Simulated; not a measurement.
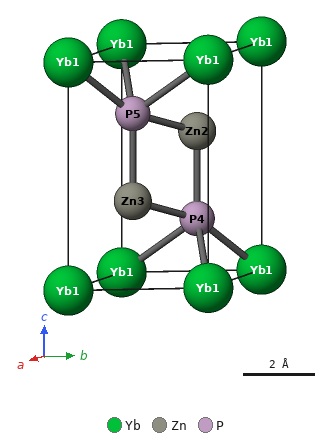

Fig. 1: The structure as given in the input (ball-and-stick view of the cell of the calculation, seen slightly off an axis; atoms are numbered from 1 in the order of the input). An atom can appear more than once, as a periodic image. Near neighbours in the periodic cell (some may lie outside the picture): Yb has 6 P at 2.83 Å; Zn has 4 P at 2.40 to 2.49 Å; P has 3 Yb at 2.83 Å and 4 Zn at 2.40 to 2.49 Å.

YbZn2P2: geometry relaxation (part 1 of 2)

YbZn2P2 (P-3m1, 5 atoms in the cell), computed with DFT, revPBE, plane waves, PAW, no spin polarisation.

The structure derives from an entry of the Crystallography Open Database. Figures and captions count atoms from 1; the log counts them from 0 in places.

## Input file
```yaml
crystal:
  lattice:
    - [3.9812924774, 2.8e-09, 0.0]
    - [-1.9906462412, 3.4479004239, 0.0]
    - [0.0, 0.0, 6.4953822023]
  atoms:
    - { symbol: Yb, position: [0.0, 0.0, 0.0] }
    - { symbol: Zn, position: [0.3333333333, 0.6666666667, 0.6381155063] }
    - { symbol: Zn, position: [0.6666666667, 0.3333333333, 0.3618844937] }
    - { symbol: P, position: [0.3333333333, 0.6666666667, 0.2547380892] }
    - { symbol: P, position: [0.6666666667, 0.3333333333, 0.7452619108] }
kpoints:
  mp_grid: { grid: [9, 9, 6] }
hamiltonian:
  xc: revpbe
scf:
  occupations: { method: gaussian, width: 0.05 }
output:
  forces: true
  eigenvalues: true
  stress: true
relax:
  adjacent_minimum: "off"
  f_tol: 0.005
  max_steps: 80
  cell: { stress_tol: 0.05 }
```

Run as:
```bash
dft run input.yaml --threads 8 --pin off --max-ram 14336MiB --backend cpu --events-out ev --progress --plain --runs-dir out
```

## The program's output
```
Engine: dft, aarch64-unknown-linux-gnu
Pseudopotentials: kind: paw
Pseudopotential: Yb, paw, valence charge 24, recommended cutoff 420 eV (normal), Yb.paw
Pseudopotential: Zn, paw, valence charge 12, recommended cutoff 420 eV (normal), Zn.paw
Pseudopotential: P, paw, valence charge 5, recommended cutoff 420 eV (normal), P.paw
Functional definition: revPBE
  parameter kappa = 1.245
  parameter beta = 0.06672455060314922
  exchange = pbe_x(kappa = kappa, mu = beta*pi^2/3)
  correlation = pbe_c(beta = beta)
Crystal: 5 atoms, lattice volume = 89.163 Å³
Basis set: ecut = 420 eV, 1761 PW (Γ), exchange–correlation on 54×54×90 points (8 copies of the dense FFT grid, shifted against one another)
Bands: 35, of which v1, the nominal top of the filled ones, is band 29 counted from 1 (28 counted from 0)
Symmetry: 12 space group operations
Space group: P-3m1 (ITA 164), of the structure as read, at distance tolerance 4.5e-5 Å
k-points: 62 of 486
Non-local potential: Yb, projectors of the file, l = 0: 3, l = 1: 2, l = 2: 2, l = 3: 3
Non-local potential: Zn, projectors of the file, l = 0: 2, l = 1: 2, l = 2: 3, l = 3: 1
Non-local potential: P, projectors of the file, l = 0: 2, l = 1: 2, l = 2: 2
PAW form: soft (Blöchl's): semilocal exchange-correlation on the pseudo side does not see the compensation charge
PAW frozen core: Yb, regenerated for the run's functional, and the local potential with it (the file was generated under x = pbe(κ = 0.804, μ = 0.2195149727645171), c = pbe(β = 0.06672455060314922))
PAW frozen core: Zn, regenerated for the run's functional, and the local potential with it (the file was generated under x = pbe(κ = 0.804, μ = 0.2195149727645171), c = pbe(β = 0.06672455060314922))
PAW frozen core: P, regenerated for the run's functional, and the local potential with it (the file was generated under x = pbe(κ = 0.804, μ = 0.2195149727645171), c = pbe(β = 0.06672455060314922))
PAW one-centre angular grid: Yb, 590 points (default); XC on 64 Gauss nodes
PAW one-centre angular grid: Zn, 590 points (default); XC on 64 Gauss nodes
PAW one-centre angular grid: P, 110 points (default); XC on 64 Gauss nodes
Initial density: superposition of atomic densities (neutral atoms: chi_scale 0, normalization atom), corrected by the library's trained network
Initial wavefunctions: pseudopotential atomic-orbital guess
Functional: x = revpbe(κ = 1.245, μ = 0.2195149727645171), c = pbe(β = 0.06672455060314922)
SCF iter   1: F=—  HF=-21968.872953 eV  |F-HF|=—  |Δ(HF+E_count)|=         —  Δρ=1.11e-2  dr2=1.11e-1  ethr=1.77e-3  ⟨swp⟩=7.5  Hψ=10248  notcnv=0  defer=2
preconditioner: auto → LDOS  [metal: Δε(μ)=0.059 eV  Ē_g=9.953 eV  σ=0.050 eV  W_gap=0.47  n_scr=22 (ndim 8)  ℏωp=29.4 eV  f_vac=0.014  D(μ)=0.62/eV (n_scr^D=2)  β→1.0]
SCF iter   2: F=—  HF=-21969.014084 eV  |F-HF|=—  |Δ(HF+E_count)|=   1.41e-1  Δρ=5.43e-2  dr2=2.49e0  ethr=1.92e-4  ⟨swp⟩=3.1  Hψ=5029  notcnv=0  defer=89  recentre
SCF iter   3: F=—  HF=-21968.869775 eV  |F-HF|=—  |Δ(HF+E_count)|=   1.44e-1  Δρ=9.49e-3  dr2=7.92e-2  ethr=1.92e-4  ⟨swp⟩=3.1  Hψ=4832  notcnv=0  defer=78
SCF iter   4: F=—  HF=-21968.862586 eV  |F-HF|=—  |Δ(HF+E_count)|=   7.19e-3  Δρ=3.91e-3  dr2=1.43e-2  ethr=1.36e-4  ⟨swp⟩=1.6  Hψ=2616  notcnv=0  defer=25
SCF iter   5: F=—  HF=-21968.861216 eV  |F-HF|=—  |Δ(HF+E_count)|=   1.37e-3  Δρ=3.24e-4  dr2=6.06e-5  ethr=2.47e-5  ⟨swp⟩=1.4  Hψ=2105  notcnv=0  defer=25
SCF iter   6: F=—  HF=-21968.861197 eV  |F-HF|=—  |Δ(HF+E_count)|=   1.91e-5  Δρ=4.76e-4  dr2=2.15e-4  ethr=1.04e-7  ⟨swp⟩=2.0  Hψ=3872  notcnv=0  defer=25
SCF iter   7: F=—  HF=-21968.861246 eV  |F-HF|=—  |Δ(HF+E_count)|=   4.93e-5  Δρ=9.23e-4  dr2=7.41e-4  ethr=1.04e-7  ⟨swp⟩=3.0  Hψ=4071  notcnv=0  defer=25  recentre
SCF iter   8: F=—  HF=-21968.861181 eV  |F-HF|=—  |Δ(HF+E_count)|=   6.54e-5  Δρ=1.66e-4  dr2=2.43e-5  ethr=1.04e-7  ⟨swp⟩=2.4  Hψ=3952  notcnv=0  defer=30
SCF iter   9: F=—  HF=-21968.861207 eV  |F-HF|=—  |Δ(HF+E_count)|=   2.63e-5  Δρ=1.71e-5  dr2=2.26e-7  ethr=4.18e-8  ⟨swp⟩=2.0  Hψ=2564  notcnv=0  defer=36
SCF iter  10: F=-21968.861207 eV  HF=-21968.861207 eV  |F-HF|=2.49e-9  |Δ(HF+E_count)|=   1.45e-8  Δρ=3.07e-6  dr2=5.94e-9  ethr=1.72e-10  ⟨swp⟩=11.0  Hψ=11738  notcnv=0
SCF 1 converged in 10 iterations: F = -21968.861207 eV  dr2 = 5.94e-9
  greatest PAW one-centre occupation: 0.996 electrons in one spin orbital (limit 2), on the Yb atom at site 0 (counted from 0), in its partial waves of l = 0
relax step   1: F+E_penalty+E_count = -21968.86120726 eV  Δ(F+E_penalty+E_count) = +0.000e0 eV  max|allowed force component| = 6.638e-2 eV/Å  Δτ_max = 0.0000 Å  P = +6.318 GPa  Ω = 89.163 Å³  (10 SCF iters, dr2 threshold 1.00e-7 eV, accepted)
Crystal: 5 atoms, lattice volume = 96.915 Å³
Basis set: ecut = 420 eV, 1883 PW (Γ), exchange–correlation on 54×54×90 points (8 copies of the dense FFT grid, shifted against one another)
Initial density: handed on by an earlier stage of this run
Initial wavefunctions: those handed on with the density
iter 1 solved again at ethr=5.04e-4 eV; its pass at ethr=3.10e-3 eV (dr2=2.92e-1 eV) is discarded
SCF iter   1: F=—  HF=-21969.029440 eV  |F-HF|=—  |Δ(HF+E_count)|=         —  Δρ=1.64e-2  dr2=2.93e-1  ethr=5.04e-4  ⟨swp⟩=1.7  Hψ=15190  notcnv=0
preconditioner: auto → Resta (q_TF=auto, 2.505 Å⁻¹)  ε∞=9.3  [insulator: Δε(μ)=0.072 eV  Ē_g=9.823 eV  σ=0.050 eV  W_gap=0.51  n_scr=22 (ndim 8)  ℏωp=28.2 eV  f_vac=0.017  D(μ)=0.32/eV (n_scr^D=0)  ε∞_Penn≈9.3]
SCF iter   2: F=—  HF=-21969.313877 eV  |F-HF|=—  |Δ(HF+E_count)|=   2.84e-1  Δρ=8.23e-2  dr2=7.02e0  ethr=5.04e-4  ⟨swp⟩=4.0  Hψ=5617  notcnv=0  recentre
preconditioner: auto → LDOS  [metal: Δε(μ)=0.022 eV  Ē_g=9.538 eV  σ=0.050 eV  W_gap=0.24  n_scr=22 (ndim 8)  ℏωp=28.2 eV  f_vac=0.017  D(μ)=10.98/eV (n_scr^D=146)  β→1.0]
SCF iter   3: F=—  HF=-21968.997832 eV  |F-HF|=—  |Δ(HF+E_count)|=   3.16e-1  Δρ=1.34e-2  dr2=1.69e-1  ethr=5.04e-4  ⟨swp⟩=3.0  Hψ=5717  notcnv=0  defer=80
SCF iter   4: F=—  HF=-21968.972535 eV  |F-HF|=—  |Δ(HF+E_count)|=   2.53e-2  Δρ=8.53e-3  dr2=6.14e-2  ethr=2.91e-4  ⟨swp⟩=3.0  Hψ=3778  notcnv=0  defer=90
SCF iter   5: F=—  HF=-21968.963317 eV  |F-HF|=—  |Δ(HF+E_count)|=   9.22e-3  Δρ=3.07e-3  dr2=1.03e-2  ethr=1.06e-4  ⟨swp⟩=2.3  Hψ=3568  notcnv=0  defer=90
SCF iter   6: F=—  HF=-21968.962305 eV  |F-HF|=—  |Δ(HF+E_count)|=   1.01e-3  Δρ=1.08e-3  dr2=1.42e-3  ethr=1.78e-5  ⟨swp⟩=2.0  Hψ=3481  notcnv=0  defer=90
SCF iter   7: F=—  HF=-21968.962379 eV  |F-HF|=—  |Δ(HF+E_count)|=   7.44e-5  Δρ=1.22e-3  dr2=1.66e-3  ethr=2.44e-6  ⟨swp⟩=2.7  Hψ=4190  notcnv=0  defer=90
SCF iter   8: F=—  HF=-21968.962295 eV  |F-HF|=—  |Δ(HF+E_count)|=   8.47e-5  Δρ=8.64e-4  dr2=8.26e-4  ethr=2.44e-6  ⟨swp⟩=1.0  Hψ=2090  notcnv=0  defer=90
SCF iter   9: F=—  HF=-21968.962270 eV  |F-HF|=—  |Δ(HF+E_count)|=   2.48e-5  Δρ=6.88e-4  dr2=4.87e-4  ethr=1.42e-6  ⟨swp⟩=1.3  Hψ=2132  notcnv=0  defer=90
SCF iter  10: F=—  HF=-21968.962201 eV  |F-HF|=—  |Δ(HF+E_count)|=   6.91e-5  Δρ=6.58e-5  dr2=3.25e-6  ethr=8.40e-7  ⟨swp⟩=2.0  Hψ=2939  notcnv=0  defer=90
SCF iter  11: F=—  HF=-21968.962202 eV  |F-HF|=—  |Δ(HF+E_count)|=   1.45e-6  Δρ=5.41e-5  dr2=4.11e-6  ethr=5.61e-9  ⟨swp⟩=3.0  Hψ=5176  notcnv=0  defer=89
SCF iter  12: F=—  HF=-21968.962202 eV  |F-HF|=—  |Δ(HF+E_count)|=   5.50e-7  Δρ=1.96e-5  dr2=5.56e-7  ethr=5.61e-9  ⟨swp⟩=2.0  Hψ=2941  notcnv=0  defer=89
SCF iter  13: F=-21968.962202 eV  HF=-21968.962202 eV  |F-HF|=2.92e-8  |Δ(HF+E_count)|=   1.32e-7  Δρ=6.20e-6  dr2=4.17e-8  ethr=8.62e-10  ⟨swp⟩=13.6  Hψ=14052  notcnv=0
SCF 2 converged in 13 iterations: F = -21968.962202 eV  dr2 = 4.17e-8
relax step   2: F+E_penalty+E_count = -21968.96220154 eV  Δ(F+E_penalty+E_count) = -1.010e-1 eV  max|allowed force component| = 4.649e-1 eV/Å  Δτ_max = 0.0725 Å  P = +0.483 GPa  Ω = 96.915 Å³  energy of the carried Pulay correction = -3.983e-3 eV  (13 SCF iters, dr2 threshold 5.00e-7 eV, accepted)
Crystal: 5 atoms, lattice volume = 96.808 Å³
iter 1 solved again at ethr=5.45e-5 eV; its pass at ethr=3.10e-3 eV (dr2=3.16e-2 eV) is discarded
SCF iter   1: F=—  HF=-21969.000159 eV  |F-HF|=—  |Δ(HF+E_count)|=         —  Δρ=4.85e-3  dr2=3.19e-2  ethr=5.45e-5  ⟨swp⟩=3.0  Hψ=15529  notcnv=0
preconditioner: auto → LDOS  [metal: Δε(μ)=0.011 eV  Ē_g=9.612 eV  σ=0.050 eV  W_gap=0.12  n_scr=22 (ndim 8)  ℏωp=28.2 eV  f_vac=0.019  D(μ)=1.57/eV (n_scr^D=2)  β→1.0]
SCF iter   2: F=—  HF=-21969.037036 eV  |F-HF|=—  |Δ(HF+E_count)|=   3.69e-2  Δρ=1.38e-2  dr2=1.73e-1  ethr=5.45e-5  ⟨swp⟩=4.2  Hψ=5750  notcnv=0  recentre
preconditioner: auto → Resta (q_TF=auto, 2.505 Å⁻¹)  ε∞=9.4  [insulator: Δε(μ)=0.073 eV  Ē_g=9.721 eV  σ=0.050 eV  W_gap=0.57  n_scr=22 (ndim 8)  ℏωp=28.2 eV  f_vac=0.017  D(μ)=0.34/eV (n_scr^D=0)  ε∞_Penn≈9.4  β→0.5]
SCF iter   3: F=—  HF=-21968.995400 eV  |F-HF|=—  |Δ(HF+E_count)|=   4.16e-2  Δρ=5.14e-3  dr2=2.18e-2  ethr=5.45e-5  ⟨swp⟩=3.9  Hψ=6232  notcnv=0  defer=91
SCF iter   4: F=—  HF=-21968.993386 eV  |F-HF|=—  |Δ(HF+E_count)|=   2.01e-3  Δρ=8.45e-4  dr2=5.82e-4  ethr=3.76e-5  ⟨swp⟩=2.0  Hψ=3048  notcnv=0  defer=91
SCF iter   5: F=—  HF=-21968.993556 eV  |F-HF|=—  |Δ(HF+E_count)|=   1.70e-4  Δρ=1.07e-3  dr2=1.69e-3  ethr=1.00e-6  ⟨swp⟩=2.5  Hψ=4030  notcnv=0  defer=91
SCF iter   6: F=—  HF=-21968.993409 eV  |F-HF|=—  |Δ(HF+E_count)|=   1.48e-4  Δρ=2.50e-4  dr2=6.53e-5  ethr=1.00e-6  ⟨swp⟩=2.5  Hψ=3794  notcnv=0  defer=91
SCF iter   7: F=—  HF=-21968.993427 eV  |F-HF|=—  |Δ(HF+E_count)|=   1.80e-5  Δρ=3.12e-4  dr2=1.04e-4  ethr=1.13e-7  ⟨swp⟩=2.3  Hψ=3490  notcnv=0  defer=91
SCF iter   8: F=—  HF=-21968.993418 eV  |F-HF|=—  |Δ(HF+E_count)|=   8.37e-6  Δρ=9.49e-5  dr2=8.99e-6  ethr=1.13e-7  ⟨swp⟩=2.4  Hψ=3412  notcnv=0  defer=91
SCF iter   9: F=—  HF=-21968.993418 eV  |F-HF|=—  |Δ(HF+E_count)|=   8.80e-8  Δρ=2.11e-5  dr2=5.85e-7  ethr=1.55e-8  ⟨swp⟩=1.8  Hψ=2663  notcnv=0  defer=91
SCF iter  10: F=-21968.993418 eV  HF=-21968.993418 eV  |F-HF|=3.51e-7  |Δ(HF+E_count)|=   2.13e-7  Δρ=2.03e-5  dr2=3.78e-7  ethr=8.62e-10  ⟨swp⟩=13.1  Hψ=13629  notcnv=0
SCF 3 converged in 10 iterations: F = -21968.993418 eV  dr2 = 3.78e-7
relax step   3: F+E_penalty+E_count = -21968.99341800 eV  Δ(F+E_penalty+E_count) = -3.122e-2 eV  max|allowed force component| = 3.228e-2 eV/Å  Δτ_max = 0.0517 Å  P = -0.097 GPa  Ω = 96.808 Å³  energy of the carried Pulay correction = -3.931e-3 eV  (10 SCF iters, dr2 threshold 5.00e-7 eV, accepted)
Crystal: 5 atoms, lattice volume = 96.654 Å³
iter 1 solved again at ethr=6.07e-8 eV; its pass at ethr=3.10e-3 eV (dr2=3.52e-5 eV) is discarded
SCF iter   1: F=—  HF=-21968.993851 eV  |F-HF|=—  |Δ(HF+E_count)|=         —  Δρ=2.61e-4  dr2=2.64e-5  ethr=6.07e-8  ⟨swp⟩=4.2  Hψ=14179  notcnv=0
preconditioner: auto → LDOS  [metal: Δε(μ)=0.034 eV  Ē_g=9.638 eV  σ=0.050 eV  W_gap=0.37  n_scr=22 (ndim 8)  ℏωp=28.3 eV  f_vac=0.017  D(μ)=1.27/eV (n_scr^D=2)  β→1.0]
SCF iter   2: F=—  HF=-21968.993857 eV  |F-HF|=—  |Δ(HF+E_count)|=   5.46e-6  Δρ=2.00e-4  dr2=3.14e-5  ethr=4.55e-8  ⟨swp⟩=2.0  Hψ=3753  notcnv=0
SCF iter   3: F=—  HF=-21968.993862 eV  |F-HF|=—  |Δ(HF+E_count)|=   5.32e-6  Δρ=3.23e-4  dr2=8.58e-5  ethr=4.55e-8  ⟨swp⟩=3.0  Hψ=4406  notcnv=0  recentre
SCF iter   4: F=—  HF=-21968.993851 eV  |F-HF|=—  |Δ(HF+E_count)|=   1.09e-5  Δρ=1.66e-5  dr2=2.91e-7  ethr=4.55e-8  ⟨swp⟩=2.9  Hψ=4410  notcnv=0
SCF iter   5: F=—  HF=-21968.993851 eV  |F-HF|=—  |Δ(HF+E_count)|=   4.79e-8  Δρ=1.02e-5  dr2=1.06e-7  ethr=1.12e-10  ⟨swp⟩=9.5  Hψ=14133  notcnv=0
SCF iter   6: F=-21968.993851 eV  HF=-21968.993851 eV  |F-HF|=7.60e-9  |Δ(HF+E_count)|=   2.56e-8  Δρ=3.10e-6  dr2=8.51e-9  ethr=1.12e-10  ⟨swp⟩=6.0  Hψ=10359  notcnv=0
SCF 4 converged in 6 iterations: F = -21968.993851 eV  dr2 = 8.51e-9
relax step   4: F+E_penalty+E_count = -21968.99385096 eV  Δ(F+E_penalty+E_count) = -4.330e-4 eV  max|allowed force component| = 1.463e-2 eV/Å  Δτ_max = 0.0054 Å  P = +0.005 GPa  Ω = 96.654 Å³  energy of the carried Pulay correction = -3.854e-3 eV  (6 SCF iters, dr2 threshold 6.51e-8 eV, accepted)
Crystal: 5 atoms, lattice volume = 96.661 Å³
iter 1 solved again at ethr=5.09e-8 eV; its pass at ethr=3.10e-3 eV (dr2=2.95e-5 eV) is discarded
SCF iter   1: F=—  HF=-21968.993905 eV  |F-HF|=—  |Δ(HF+E_count)|=         —  Δρ=1.89e-4  dr2=3.06e-5  ethr=5.09e-8  ⟨swp⟩=3.5  Hψ=12970  notcnv=0
preconditioner: auto → LDOS  [metal: Δε(μ)=0.034 eV  Ē_g=9.638 eV  σ=0.050 eV  W_gap=0.36  n_scr=22 (ndim 8)  ℏωp=28.3 eV  f_vac=0.017  D(μ)=1.27/eV (n_scr^D=2)  β→1.0]
SCF iter   2: F=—  HF=-21968.993917 eV  |F-HF|=—  |Δ(HF+E_count)|=   1.16e-5  Δρ=1.51e-4  dr2=6.27e-5  ethr=5.09e-8  ⟨swp⟩=2.1  Hψ=3803  notcnv=0
SCF iter   3: F=—  HF=-21968.993907 eV  |F-HF|=—  |Δ(HF+E_count)|=   1.02e-5  Δρ=2.06e-4  dr2=3.40e-5  ethr=5.09e-8  ⟨swp⟩=3.0  Hψ=4383  notcnv=0
SCF iter   4: F=—  HF=-21968.993903 eV  |F-HF|=—  |Δ(HF+E_count)|=   4.08e-6  Δρ=3.49e-5  dr2=1.95e-6  ethr=5.09e-8  ⟨swp⟩=2.7  Hψ=3906  notcnv=0
SCF iter   5: F=—  HF=-21968.993901 eV  |F-HF|=—  |Δ(HF+E_count)|=   1.36e-6  Δρ=1.68e-5  dr2=2.70e-7  ethr=3.36e-9  ⟨swp⟩=2.0  Hψ=3352  notcnv=0
SCF iter   6: F=-21968.993901 eV  HF=-21968.993901 eV  |F-HF|=1.85e-9  |Δ(HF+E_count)|=   1.83e-8  Δρ=1.34e-6  dr2=1.12e-9  ethr=2.31e-11  ⟨swp⟩=6.6  Hψ=14076  notcnv=0
SCF 5 converged in 6 iterations: F = -21968.993901 eV  dr2 = 1.12e-9
relax step   5: F+E_penalty+E_count = -21968.99390129 eV  Δ(F+E_penalty+E_count) = -5.033e-5 eV  max|allowed force component| = 2.479e-3 eV/Å  Δτ_max = 0.0039 Å  P = -0.004 GPa  Ω = 96.661 Å³  energy of the carried Pulay correction = -3.858e-3 eV  (6 SCF iters, dr2 threshold 1.34e-8 eV, accepted)
Basis set: ecut = 420 eV, 1883 PW (Γ), exchange–correlation on 60×60×90 points (8 copies of the dense FFT grid, shifted against one another)
Initial wavefunctions: pseudopotential atomic-orbital guess (no wavefunctions were taken with the density)
iter 1 solved again at ethr=1.07e-6 eV; its pass at ethr=3.10e-3 eV (dr2=6.20e-4 eV) is discarded
```

The run behind this (5 atoms in its input) took 13 s on 8 threads of Arm Neoverse V2, with a peak memory of 0.64 GiB. The host was shared, so the time is rough. The program was a development build.
